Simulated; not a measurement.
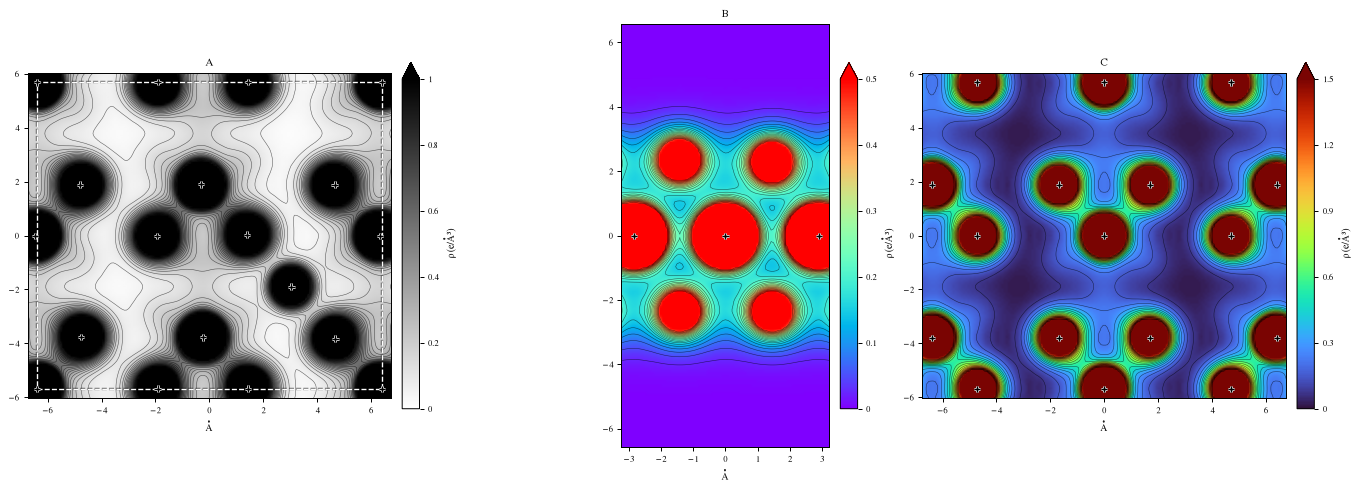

The valence electron density of 3 systems, each on a plane through atoms (crosses mark nuclei in the plane).

These are results of an electronic-structure code, DFT PBE+D3(BJ), scalar-relativistic, plane waves, PAW, not measurements.

System 1: W₈Se₁₆F (cell with a defect), the (110) plane of the calculation cell. The program warned that a starting moment wasn't kept; spin-polarised.

```
W Se F
1.0
     3.27904   -5.67946    0.00000
     3.27904    5.67946    0.00000
     0.00000    0.00000   12.79283
W Se F
8 16 1
Direct
  0.66669 0.33526 0.26170
  0.16627 0.33455 0.25667
  0.66731 0.83558 0.25665
  0.16630 0.83553 0.25667
  0.33332 0.16823 0.74224
  0.83429 0.16823 0.74223
  0.33394 0.66857 0.73720
  0.83430 0.66920 0.74223
  0.33015 0.16698 0.38931
  0.83492 0.16698 0.38931
  0.33334 0.66855 0.38757
  0.83491 0.67175 0.38934
  0.66734 0.33527 0.87431
  0.17029 0.34121 0.87165
  0.66132 0.83222 0.87165
  0.17028 0.83220 0.87167
  0.33931 0.17155 0.12726
  0.83028 0.17158 0.12723
  0.33329 0.66854 0.12459
  0.83033 0.66260 0.12724
  0.66727 0.33521 0.61130
  0.16566 0.33202 0.60959
  0.67045 0.83682 0.60958
  0.16568 0.83684 0.60957
  0.00021 0.00195 0.99950
```

System 2: WSe₂, the (110) plane of the calculation cell. Space group P6₃/mmc; a structure from a database of computed crystals, not necessarily the ambient phase.

System 3: Ag (slab), the (010) plane of the calculation cell, a cut from vacuum to vacuum. 

```
Ag
1.0
     5.76066    0.00000    0.00000
    -2.88033    4.98888    0.00000
     0.00000    0.00000   22.97006
Ag
12
Direct
  0.33333 0.16667 0.34828
  0.33333 0.66667 0.34828
  0.83333 0.16667 0.34828
  0.83333 0.66667 0.34828
  0.66515 0.33021 0.45056
  0.66524 0.83481 0.45048
  0.16664 0.33333 0.45008
  0.16996 0.83495 0.45061
  0.00011 0.49991 0.55099
  0.00034 0.00043 0.55093
  0.49940 0.49959 0.55093
  0.49985 0.00007 0.55406
```

### Match each panel to its system.

Panel A is system 1, W₈Se₁₆F: the plane holds W, Se and F. W–Se (2.51 Å): ρ is about 0.57 e/Å³ halfway. Panel B is system 3, Ag: the plane holds Ag. Ag–Ag (2.85 Å): ρ is about 0.23 e/Å³ halfway. Panel C is system 2, WSe₂: the plane holds W and Se. W–Se (2.53 Å): ρ is about 0.55 e/Å³ halfway.

Wall times: PBE+D3(BJ) single point (2 runs, 12 to 24 atoms), 4.4 to 19 s each; PBE+D3(BJ) relaxation (25 atoms), 11 min. They ran on 4 threads of Intel Xeon 6975P-C (Granite Rapids) or Intel Xeon Platinum 8259CL (Skylake/Cascade Lake). Launch command: `dft run input.yaml --threads 4 --pin off --max-ram 10240MiB --backend cpu --events-out ev --progress --plain --runs-dir out`. The times give a sense of scale, and aren't a controlled comparison. The hosts were shared, and the program was a development build.
